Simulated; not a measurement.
BeZn17O18 (cell with a defect)

Input

```
crystal:
  lattice:
    - [0.0, 5.5954191282, 5.213936246]
    - [-4.8457751099, -2.7977095641, 5.213936246]
    - [4.8457751098, -2.7977095642, 5.213936246]
  atoms:
    - { symbol: Be, position: [0.2779906367, 0.61132397, 0.61132397] }
    - { symbol: Zn, position: [0.61132397, 0.61132397, 0.2779906367] }
    - { symbol: Zn, position: [0.2779906367, 0.2779906367, 0.9446573034] }
    - { symbol: Zn, position: [0.2779906367, 0.9446573034, 0.2779906367] }
    - { symbol: Zn, position: [0.61132397, 0.2779906367, 0.61132397] }
    - { symbol: Zn, position: [0.9446573034, 0.61132397, 0.9446573034] }
    - { symbol: Zn, position: [0.9446573034, 0.2779906367, 0.2779906367] }
    - { symbol: Zn, position: [0.61132397, 0.9446573034, 0.9446573034] }
    - { symbol: Zn, position: [0.9446573034, 0.9446573034, 0.61132397] }
    - { symbol: Zn, position: [0.2224350811, 0.5557684145, 0.2224350811] }
    - { symbol: Zn, position: [0.5557684145, 0.5557684145, 0.8891017478] }
    - { symbol: Zn, position: [0.2224350811, 0.2224350811, 0.5557684145] }
    - { symbol: Zn, position: [0.2224350811, 0.8891017478, 0.8891017478] }
    - { symbol: Zn, position: [0.5557684145, 0.2224350811, 0.2224350811] }
    - { symbol: Zn, position: [0.8891017478, 0.5557684145, 0.5557684145] }
    - { symbol: Zn, position: [0.8891017478, 0.2224350811, 0.8891017478] }
    - { symbol: Zn, position: [0.5557684145, 0.8891017478, 0.5557684145] }
    - { symbol: Zn, position: [0.8891017478, 0.8891017478, 0.2224350811] }
    - { symbol: O, position: [0.4043349189, 0.7376682522, 0.7376682522] }
    - { symbol: O, position: [0.7376682522, 0.7376682522, 0.4043349189] }
    - { symbol: O, position: [0.4043349189, 0.4043349189, 0.0710015855] }
    - { symbol: O, position: [0.4043349189, 0.0710015855, 0.4043349189] }
    - { symbol: O, position: [0.7376682522, 0.4043349189, 0.7376682522] }
    - { symbol: O, position: [0.0710015855, 0.7376682522, 0.0710015855] }
    - { symbol: O, position: [0.0710015855, 0.4043349189, 0.4043349189] }
    - { symbol: O, position: [0.7376682522, 0.0710015855, 0.0710015855] }
    - { symbol: O, position: [0.0710015855, 0.0710015855, 0.7376682522] }
    - { symbol: O, position: [0.3487793633, 0.6821126966, 0.3487793633] }
    - { symbol: O, position: [0.6821126966, 0.6821126966, 0.01544603] }
    - { symbol: O, position: [0.3487793633, 0.3487793633, 0.6821126966] }
    - { symbol: O, position: [0.3487793633, 0.01544603, 0.01544603] }
    - { symbol: O, position: [0.6821126966, 0.3487793633, 0.3487793633] }
    - { symbol: O, position: [0.01544603, 0.6821126966, 0.6821126966] }
    - { symbol: O, position: [0.01544603, 0.3487793633, 0.01544603] }
    - { symbol: O, position: [0.6821126966, 0.01544603, 0.6821126966] }
    - { symbol: O, position: [0.01544603, 0.01544603, 0.3487793633] }
  host:
    lattice:
      - [3.2305167399, 0.0, 0.0]
      - [-1.6152583699, 2.7977095641, 0.0]
      - [0.0, 0.0, 5.213936246]
    atoms:
      - { symbol: Zn, position: [0.6666666667, 0.3333333333, 0.5006385768] }
      - { symbol: Zn, position: [0.3333333333, 0.6666666667, 0.0006385768] }
      - { symbol: O, position: [0.6666666667, 0.3333333333, 0.8796714232] }
      - { symbol: O, position: [0.3333333333, 0.6666666667, 0.3796714232] }
basis:
  ecutwfc: 420
  xc_grid: 2
kpoints:
  mp_grid: { grid: [2, 2, 2], shift: [0.5, 0.5, 0.5] }
hamiltonian:
  xc: pbesol
scf:
  occupations: { method: gaussian, width: 0.02 }
output:
  forces: true
  stress: false
  eigenvalues: true
  charged_corrections: { defect_position: [0.27799064, 0.61132397, 0.61132397] }
  write_density: true
  write_potential: true
  elf: true
  volumetric_format: npy
relax:
  adjacent_minimum: "off"
  f_tol: 0.03
  max_steps: 40
```

Launched as:

```sh
dft run input.yaml --threads 8 --pin off --max-ram 16384MiB --backend cpu --events-out ev --progress --plain --runs-dir out
```

The fields are those of the run's last geometry, not of the input's.

Theory: DFT PBEsol, scalar-relativistic, plane waves, PAW.

Predict the valence pseudo-density and electron localisation function between the atoms.

Answer. Be–O (1.71 Å): the density is about 0.8 e/Å³ at the midpoint; the ELF peaks at about 0.90 in the valence shell of O, 0.7 Å from its nucleus, and is about 0.85 at the midpoint.
Zn–O (1.96 Å): ρ at the midpoint is about 0.62 e/Å³; the ELF peaks at about 0.85 in the valence shell of O, 0.6 Å from its nucleus, and is about 0.25 at the midpoint: no shared electron pair shows on this line.
Zn–O (2.01 Å): ρ is about 0.59 e/Å³ halfway; the ELF peaks at about 0.85 in the valence shell of O, 0.6 Å from its nucleus, and is about 0.25 at the midpoint (no localised pair shows between them).

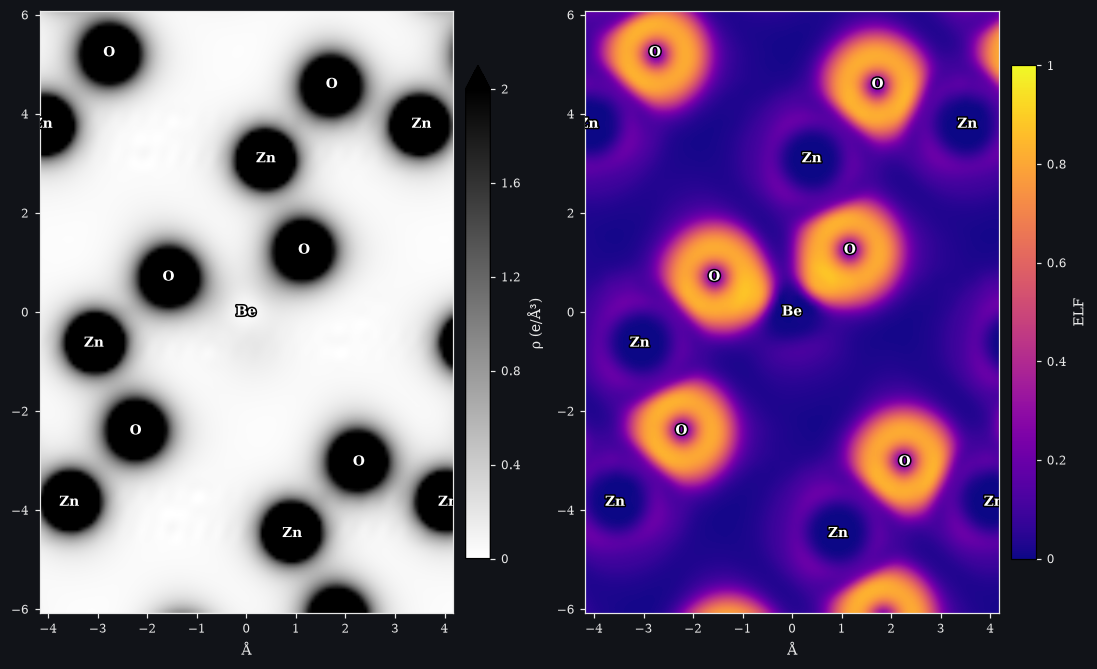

Computed valence pseudo-density and electron localisation function on the (011̄) plane of the calculation cell, in this order. 

The density is the valence pseudo-density of a PAW calculation; it isn't the true density close to the nuclei.

The PBEsol relaxation behind this (36 atoms in its input) took 39 s (wall time) on 8 threads of Arm Neoverse V1, with a peak memory of 1.2 GiB. The machine was shared with other jobs. The program was a development build.
